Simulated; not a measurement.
## TaN: single-point calculation (part 3 of 3)

The same run, continued: TaN (4 atoms in the cell); DFT LDA+U+J, spin-orbit coupling, plane waves, PAW, U = 7 eV, J = 0.9 eV on Ta atom 1 d; U = 7 eV, J = 0.9 eV on Ta atom 2 d; cutoff 420 eV, 7×7×4 k-mesh, Gaussian smearing of 0.05 eV. The structure derives from an entry of the Crystallography Open Database. It belongs to a series of runs on one base structure; here: random orbitals: harmonics, high filling.

Geometry of the input (Å; fractional positions):
```
3.0500  0.0000  0.0000
-1.5250  2.6414  0.0000
0.0000  0.0000  4.9400
Ta 0.3333  0.6667  0.0000
Ta 0.6667  0.3333  0.5000
N  0.3333  0.6667  0.3850
N  0.6667  0.3333  0.8850
```

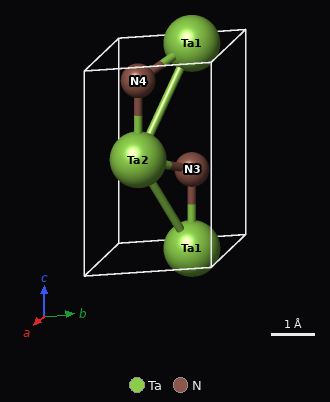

**Figure 1.** The input geometry (ball-and-stick view of the cell of the calculation, seen slightly off an axis; atoms are numbered from 1 in the order of the input).

Output, continued
```
Harris-Foulkes:  -20141.158696 eV  (|F-HF|=1.42e-10)
Internal energy: -20141.157107 eV  (E = F + TS)
E sigma→0 (E₀):  -20141.157902 eV
Entropy (-TS):   -0.001589 eV (-0.397 meV/atom)
Fermi energy:    22.850148 eV
--- Per-component energies (eV) ---
  E_band       = -59.947998
  E_kinetic    = 1043.264957
  E_local      = -1359.767826  (includes V_loc(G=0)·N_el)
  E_nonlocal   = 141.269176
  E_hartree    = 486.922718
  E_xc         = -564.476451
  E_vxc        = -575.511827  (∫ρ·V_xc dr)
  E_hubbard    = 14.308081  (on-site DFT+U / exact-exchange correction)
  E_vhub       = 4.271052  (the Hubbard potential's part of the band-sum identity)
  E_paw        = -16581.063594  (= ΣΔE_a)
  E_vpaw       = -287.319508  (= ΣTr[D̂ρ^β])
  E_aug_tail   = 0.000586  (compensation charges beyond the density's cutoff)
  E_ewald      = -3322.312910
  E_core_change = 0.698156  (= ΣΔE_core)
  E_smearing   = -0.001589  (= −TS)
  E_closure    = 0.000000  (closes the sum)
  Σ components = -20141.158696   (vs F -20141.158696, Δ=0.00e0)
--- DFT+U+J on-site energies (Liechtenstein; fll double counting; per corrected site; eV) ---
  site 0 (l=d): U=7.0000  J=0.9000  Tr N=3.9910  E_int=47.144468  E_dc=39.990428  E_U=7.154040
  site 1 (l=d): U=7.0000  J=0.9000  Tr N=3.9910  E_int=47.144468  E_dc=39.990428  E_U=7.154040
--- Hubbard shell moments (per corrected site; Tr N, ν in electrons; μ in μ_B) ---
  shell 0: Tr N=3.9910  μ_S=(+0.0703, -0.0406, +0.0011)  μ_L=(-0.0025, +0.0014, -0.0034)  μ=(+0.0678, -0.0391, -0.0023)  ν=0.0917 along (+0.138, -0.080, -0.987)
  shell 1: Tr N=3.9910  μ_S=(+0.0703, -0.0406, -0.0011)  μ_L=(-0.0025, +0.0014, +0.0034)  μ=(+0.0678, -0.0391, +0.0023)  ν=0.0917 along (+0.138, -0.080, +0.987)
--- Specified on-site occupations, and those of the state reported ---
  electrons in the specified blocks: 4.2000 specified, 7.9820 found
  site 1 (l=d): largest change of an orbital's occupation 0.5970; electrons 2.1000 specified, 3.9910 found; spectral distance 1.2525
  site 0 (l=d): largest change of an orbital's occupation 0.5970; electrons 2.1000 specified, 3.9910 found; spectral distance 1.2525
--- Forces (eV/Å), atoms counted from 1 ---
  atom   1  Ta    -0.01341388     0.00773839     2.21413064
  atom   2  Ta     0.01341388    -0.00773839     2.21413064
  atom   3  N      0.00691098    -0.00398867    -2.21413286
  atom   4  N     -0.00691098     0.00398867    -2.21413286
  max |Σ_I F_I| component: 4.44e-6 eV/Å
--- Stress (GPa, compression-positive) ---
      129.757317       0.105500       0.000000
        0.105513     129.879107       0.000000
        0.000000       0.000000     112.479729
  P = ⅓ Tr σ = 124.0387 GPa (1240.387 kbar)
--- Band table (eV; the first three rows and the last of 147) ---
  k-point 0: bands = ["-45.9625", "-45.9358", "-45.8543", "-45.8264", "-19.1954", "-19.1739", "-18.8488", "-18.8287", "-11.2806", "-11.2490", "-10.3447", "-10.3435", "-10.1108", "-10.1108", "-10.0850", "-10.0540", "3.4437", "3.4567", "5.1889", "5.2114", "13.6776", "13.6831", "13.8098", "13.8264", "14.1026", "14.1407", "14.5466", "14.5662", "14.7215", "14.7318", "15.1898", "15.2119", "22.1468", "22.1694", "22.1971", "22.3552", "22.5518", "22.6645", "24.4351", "24.5439", "25.3710", "25.6413", "26.0150", "26.0330"]
  k-point 1: bands = ["-45.9480", "-45.9213", "-45.8705", "-45.8427", "-19.1438", "-19.1225", "-18.8987", "-18.8784", "-11.1283", "-11.0966", "-10.3109", "-10.3096", "-10.2891", "-10.2571", "-10.1429", "-10.1420", "3.8263", "3.8391", "5.0804", "5.1004", "13.6763", "13.7148", "13.7870", "13.7932", "13.9538", "13.9741", "14.0780", "14.1066", "14.5174", "14.5269", "14.7548", "14.7768", "22.6876", "22.9138", "22.9671", "22.9903", "23.1223", "23.2181", "24.8114", "24.9760", "25.4028", "25.6171", "25.9038", "25.9166"]
  k-point 2: bands = ["-45.9100", "-45.9100", "-45.8829", "-45.8829", "-19.0204", "-19.0204", "-18.9996", "-18.9996", "-10.7326", "-10.7326", "-10.7006", "-10.7006", "-10.2274", "-10.2274", "-10.2260", "-10.2260", "4.5954", "4.5954", "4.6102", "4.6102", "13.4312", "13.4312", "13.4700", "13.4700", "14.1064", "14.1064", "14.1142", "14.1142", "14.2624", "14.2624", "14.2841", "14.2841", "24.0097", "24.0097", "24.2696", "24.2696", "24.3966", "24.3966", "24.4364", "24.4364", "24.5834", "24.5834", "24.6381", "24.6381"]
  k-point 146: bands = ["-45.8764", "-45.8764", "-45.8477", "-45.8477", "-19.1464", "-19.1464", "-19.0856", "-19.0856", "-11.0468", "-11.0468", "-10.9087", "-10.9087", "-10.4661", "-10.4661", "-10.4244", "-10.4244", "5.2712", "5.2712", "5.5884", "5.5884", "12.9606", "12.9606", "13.0531", "13.0531", "14.5649", "14.5649", "14.7065", "14.7065", "15.2599", "15.2599", "15.4037", "15.4037", "22.7855", "22.7855", "22.9008", "22.9008", "23.4950", "23.4950", "24.0306", "24.0306", "25.7689", "25.7689", "25.9850", "25.9850"]
Occupation matrices written to [file]
--- Löwdin populations: 4 sites ---
  site symbol       q [e]
     0     Ta     12.3322
     1     Ta     12.3322
     2      N      5.5521
     3      N      5.5521
  spilling = 0.006429 (of n_electrons = 36.000000)
--- Occupation matrices: 2 shells (run DFT+U table (all-electron-ortho-atomic); ε = 9.41e-4) ---
  Ta0 d_5D: site group C3v (3m)
  Ta0 d_5D spinor Tr n = 3.9910  λ = 0.290 0.303 0.323 0.346 0.425 0.434 0.456 0.467 0.473 0.475  [yz 0.45 (E 0.96) E1/2(0.74) | xz 0.50 (E 0.94) E3/2(0.83) | xz 0.51 (E 0.92) E3/2(0.75) | yz 0.34 (E 0.88) E1/2(0.84) | z2 0.80 (T2 0.98) E1/2(0.99) | z2 0.75 (T2 0.99) E1/2(0.99) | xz 0.23 (T2 0.97) E1/2(0.99) | yz 0.28 (T2 0.93) E1/2(0.80) | xy 0.42 (T2 0.92) E3/2(0.92) | xy 0.39 (T2 0.91) E3/2(0.87)]
  specified occupation → Ta0 d_5D spinor: matrix, ‖Δ‖_F = 1.3515, Tr Δ = -1.8910, displaced = 2.0795, d_λ = 1.2525; orbital distance = 1.9237
  Ta1 d_5D: site group C3v (3m)
  Ta1 d_5D spinor Tr n = 3.9910  λ = 0.290 0.303 0.323 0.346 0.425 0.434 0.456 0.467 0.473 0.475  [yz 0.45 (E 0.96) E1/2(0.74) | xz 0.50 (E 0.94) E3/2(0.83) | xz 0.51 (E 0.92) E3/2(0.75) | yz 0.34 (E 0.88) E1/2(0.84) | z2 0.80 (T2 0.98) E1/2(0.99) | z2 0.75 (T2 0.99) E1/2(0.99) | xz 0.23 (T2 0.97) E1/2(0.99) | yz 0.28 (T2 0.93) E1/2(0.80) | xy 0.42 (T2 0.92) E3/2(0.92) | xy 0.39 (T2 0.91) E3/2(0.87)]
  specified occupation → Ta1 d_5D spinor: matrix, ‖Δ‖_F = 1.3515, Tr Δ = -1.8910, displaced = 2.0795, d_λ = 1.2525; orbital distance = 1.9237
  Tr n, λ and their labels are of the run-group-symmetrised matrices; stabiliser: 4 of 24 elements of G0×{1,Θ} (closed), max defect 4.0e-5 at τ = 2.0e-4
```

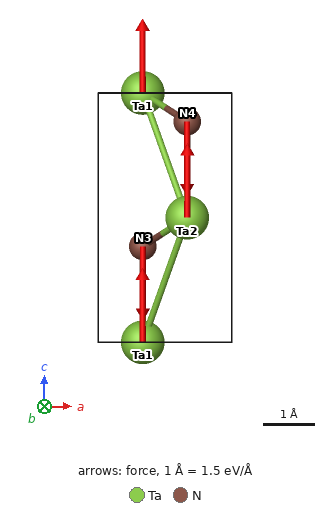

**Figure 2.** Forces on the atoms as red arrows (ball-and-stick view of the cell of the calculation, along the b axis; atoms are numbered from 1 in the order of the input). The largest act on Ta1, Ta2 (2.21 eV/Å); N3, N4 (2.21 eV/Å). The geometry is not a stationary point of this energy.

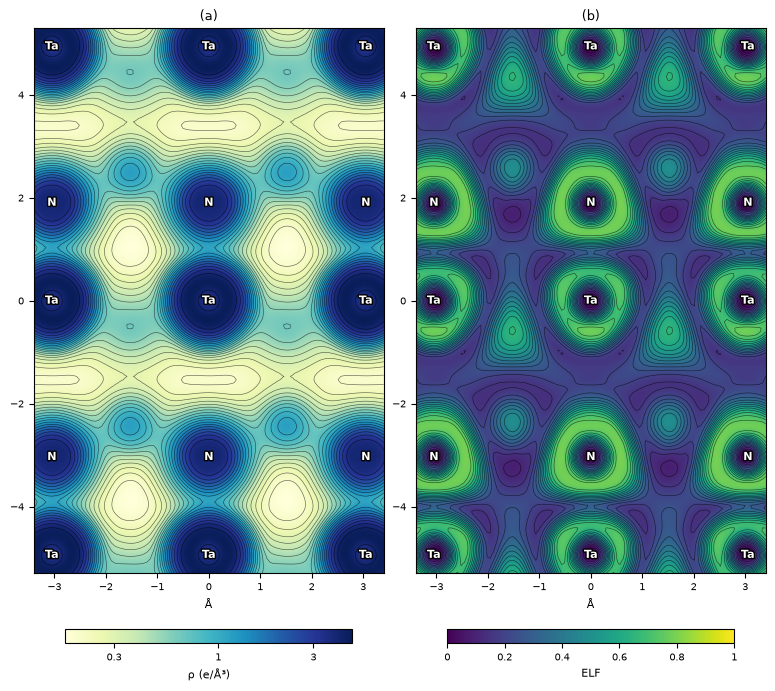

**Figure 3.** (a) valence pseudo-density; (b) electron localisation function on the (010) plane of the calculation cell. Atoms in the plane: Ta and N. Ta–Ta (3.05 Å): ρ is about 0.45 e/Å³ halfway; the ELF is about 0.45 at the midpoint (no shared electron pair). Ta–N (1.90 Å): ρ is about 1.2 e/Å³ halfway; the ELF peaks at about 0.80 in the valence shell of N, 0.6 Å from its nucleus, and drops to about 0.30 between the two atoms (a polar contact without a shared pair, in a metal). Away from the nuclei the density in this plane falls to 0.17 e/Å³ at its lowest. The strong features right at Ta lie inside the PAW spheres (semicore, d or f shells) and say nothing about bonding. The plotted fields are those of the smooth pseudo-waves, so they aren't physical inside the PAW spheres.

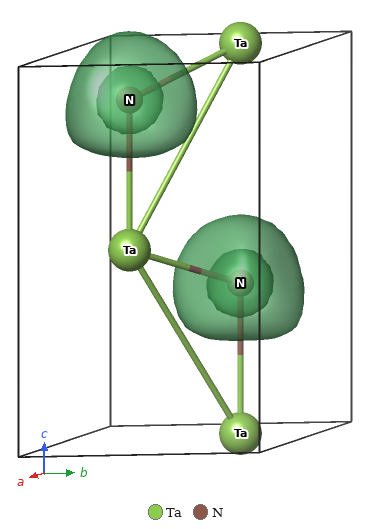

**Figure 4.** Isosurface of the ELF at 0.65 (green), seen slightly off an axis. Only the valence region is drawn (cores and ρ < 0.01 e/Å³ removed). Sticks mark near contacts. The outline is the calculation cell. Profiles from the grid: Ta–N (1.85 Å): the ELF peaks at about 0.80 in the valence shell of N, 0.6 Å from its nucleus, and drops to about 0.30 between the two atoms. Ta–Ta (3.03 Å): the ELF is about 0.40 at the midpoint; no shared electron pair.

The run behind this (4 atoms in its input) needed 1.7 min of wall time on 4 threads of Intel Xeon Platinum 8488C (Sapphire Rapids), with a peak memory of 1.2 GiB. Launch command: `dft run input.yaml --threads 4 --pin off --max-ram 6144MiB --backend cpu --events-out ev --progress --plain --runs-dir out`. The host was shared with other jobs. The program was a development build.
